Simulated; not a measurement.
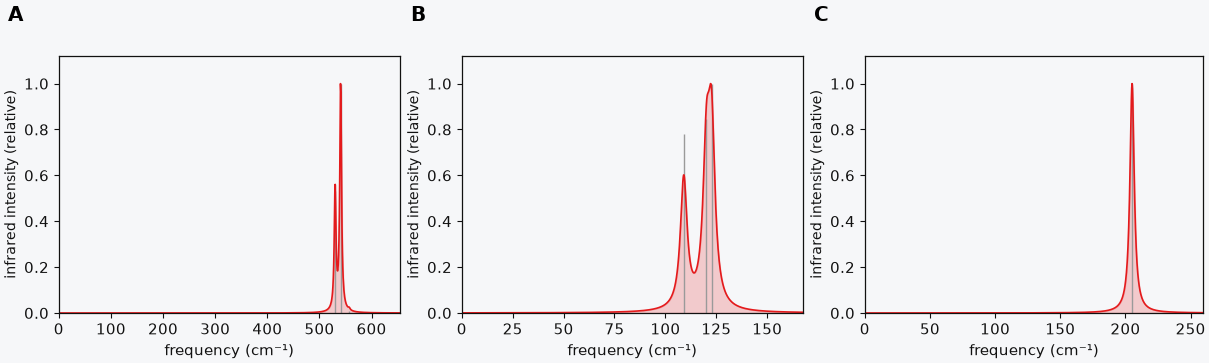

Each panel shows the infrared spectrum of the zone-centre phonons for one of these solids: CsS, Immm (No. 71), 40.8 Å³/atom; GaN, P6_3mc (No. 186), 11.4 Å³/atom; Na₂S, Fm-3m (No. 225), 22.9 Å³/atom.

Computed with an electronic-structure code: perturbation theory at the zone centre of a relaxed insulator, optical modes (intensities summed over a level), dielectric tensors and Born charges, a negative frequency is imaginary, spin-unpolarised plane waves. Level: PBEsol.

Question: Match the panels to the solids.

Answer: A is GaN (strongest line at 540.6, highest clear line at 540.6 cm⁻¹); B is CsS (strongest line at 122.7, highest clear line at 122.7 cm⁻¹); C is Na₂S (strongest line at 205.1, highest clear line at 205.1 cm⁻¹).

For GaN, limits of the calculation: response not fully shown to be converged on the k mesh.

Cost: 3 timed runs behind this (PBEsol phonon) took 24 s to 7.7 min of wall time each, on 2 to 8 threads of Intel Xeon Platinum 8488C (Sapphire Rapids), where recorded. Some hosts were shared, so the times are rough. The program was a development build.
